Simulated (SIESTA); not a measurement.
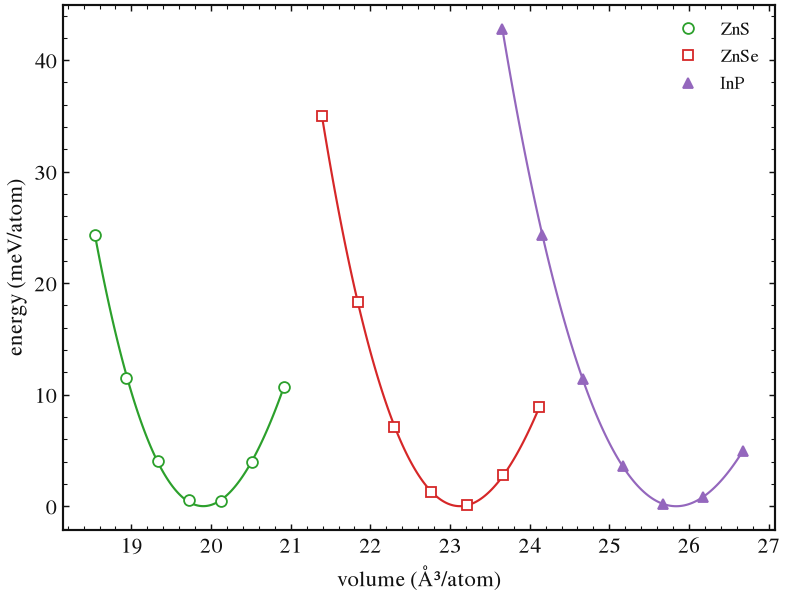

The plot gives the computed energy against volume, with one curve for each compound, for InP, ZnS and ZnSe (all in space group F-43m (No. 216)).

Method: DFT in numerical atomic orbitals with pseudopotentials, no spin polarisation; energies at scaled volumes of the given cell, shape and fractions fixed, counted from the fit's minimum, third-order Birch-Murnaghan fit (SIESTA 5.4.2). Level: PBE with D3(BJ).

occupations Fermi–Dirac; smearing width 0.05 eV; potentials PseudoDojo 0.4 standard, converted to PSML.

Settings that differ: ZnS: k mesh 9×9×9; ZnSe: k mesh 8×8×8; InP: k mesh 8×8×8.

Give the values behind the plot as a table.

ZnS:
| volume (Å³/atom) | energy (meV/atom) |
| --- | --- |
| 18.54 | 24.36 |
| 18.94 | 11.53 |
| 19.33 | 4.04 |
| 19.73 | 0.52 |
| 20.12 | 0.46 |
| 20.52 | 3.98 |
| 20.91 | 10.69 |

ZnSe:
| volume (Å³/atom) | energy (meV/atom) |
| --- | --- |
| 21.39 | 34.98 |
| 21.85 | 18.30 |
| 22.30 | 7.13 |
| 22.76 | 1.28 |
| 23.21 | 0.15 |
| 23.67 | 2.78 |
| 24.12 | 8.87 |

InP:
| volume (Å³/atom) | energy (meV/atom) |
| --- | --- |
| 23.66 | 42.81 |
| 24.16 | 24.29 |
| 24.66 | 11.42 |
| 25.17 | 3.63 |
| 25.67 | 0.21 |
| 26.17 | 0.80 |
| 26.68 | 4.96 |

Caveats: mulliken charges of long orbitals (ZnSe, InP); short basis over semicore shells (ZnS, ZnSe); valence orbitals made in semicore potential (ZnS, ZnSe).

Timing: 3 timed runs behind this (PBE+D3(BJ) equation of state; inputs of 2 atoms) needed 2.1 to 4.4 min of wall time each, on one thread of Arm Neoverse V1. The hosts were shared with other jobs, which can slow a run.
